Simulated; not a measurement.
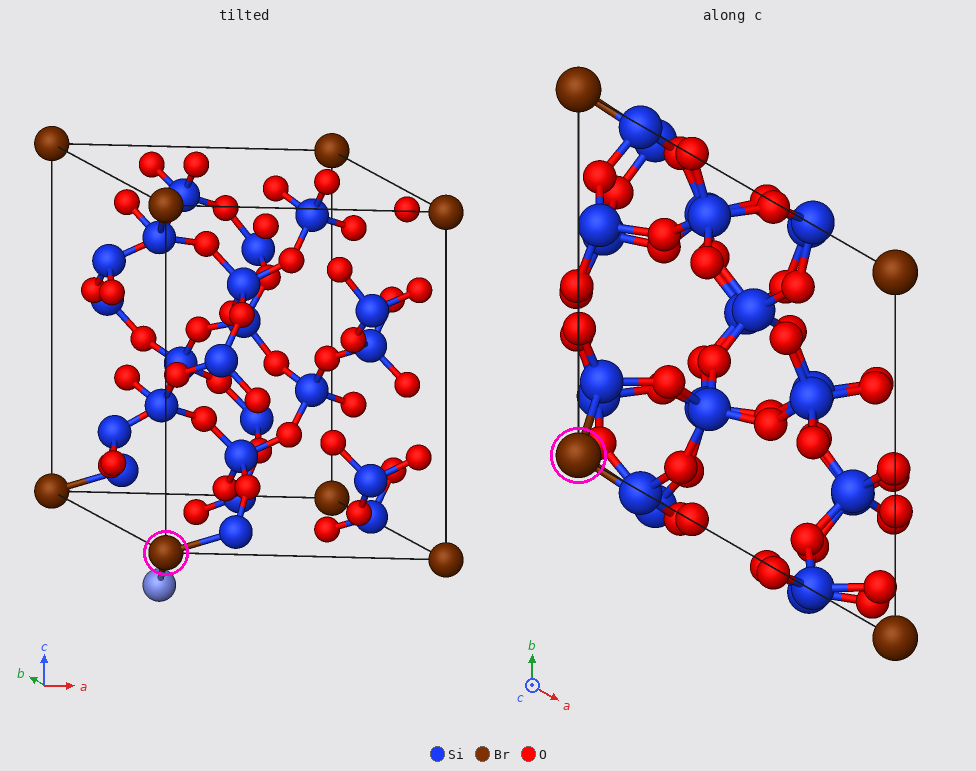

Ball-and-stick representation of a periodic structure, projected slightly off an axis and along the c axis. One simulation cell is framed, with atoms on its boundary repeated. The neighbours of the ringed atom that lie outside the box are added in fainter colours.

The composition is Si₁₈BrO₃₅.

**What does the coordination shell of O look like?**

Two Si in a bent arrangement.

**Give the element and the coordination of the marked atom.**

It is the only bromine atom in the cell, bonded to two Si in a bent arrangement.

**In how many dimensions do the bonds extend?**

The bonds build a three-dimensional framework.

Provenance: a structure as deposited in the Crystallography Open Database, repeated into a supercell with a point defect put in. The atoms were relaxed in a fixed cell with the program, DFT, PBE, plane-wave PAW, scalar-relativistic.

At this level of theory the cell isn't at rest (compressed, at 4 GPa), so its distances can differ from those at equilibrium, the more so the softer the solid.

Cost: the run behind this (54 atoms in its input) took 11 min on 4 threads of Arm Neoverse N1, with a peak memory of 3.5 GiB. Command: `dft run input.yaml --threads 4 --pin off --max-ram 8192MiB --backend cpu --events-out ev --progress --plain --runs-dir out`. The host was shared, and the program was a development build.
